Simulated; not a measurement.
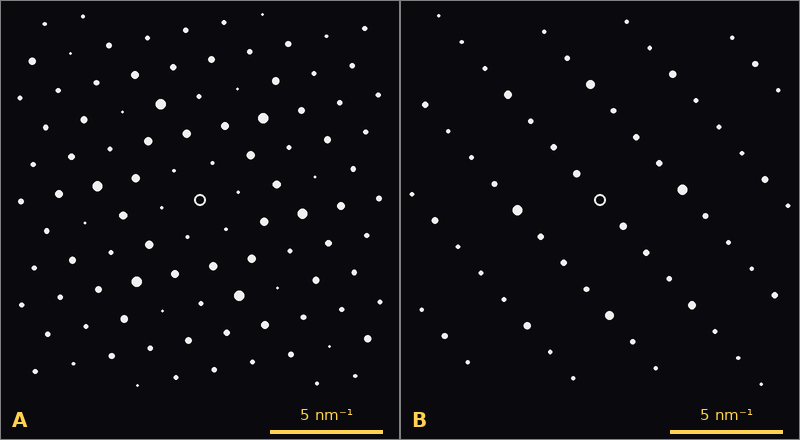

Kinematic electron diffraction patterns (300 kV, B = 0.5 Å², same scale, each along a low-index zone) of two structures of composition Se, each relaxed at zero pressure with DFT r2SCAN, scalar-relativistic, plane waves, PAW.

The structures (standard cells):
1. R-3m (No. 166), a = 3.730 Å, c = 19.062 Å (hexagonal axes), 9 atoms; generated start, possibly hypothetical
2. R-3 (No. 148), a = 11.366 Å, c = 4.782 Å (hexagonal axes), 18 atoms; started from a database entry (measured or computed)

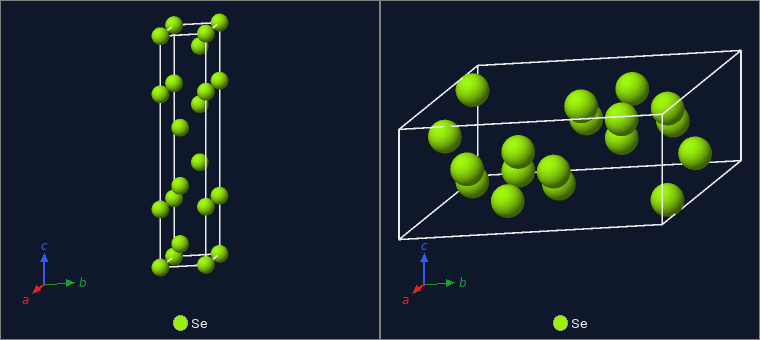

Drawings of the structures 1 to 2, from left to right (each may span several cells).

Q: Which pattern belongs to which structure, and along which zone?

A: A is structure 2 along [001]: hexagonal net of 2 -1 0 (weak) at d = 5.68 Å and 1 1 0 (weak) at d = 5.68 Å, 60.0° apart. B is structure 1 along [100] or an equivalent direction: oblique net of 0 0 3 at d = 6.35 Å and 0 -1 1 at d = 3.18 Å, 80.4° apart.

Q: Rank the structures by their computed energy.

A: Structure 2 (R-3, 29.72 Å³ an atom) is the lowest of these; structure 1 (R-3m, 25.52 Å³ an atom) lies about 200 meV an atom higher. These are static energies at 0 K; other structures, not shown, may lie lower still.

Run times: of two timed runs behind this (r2SCAN cell relaxation; inputs of 3 to 6 atoms), the shorter took 1.9 min of wall time and the longer 3.2 min, on 1 to 4 threads (processor not recorded). The program was a development build.
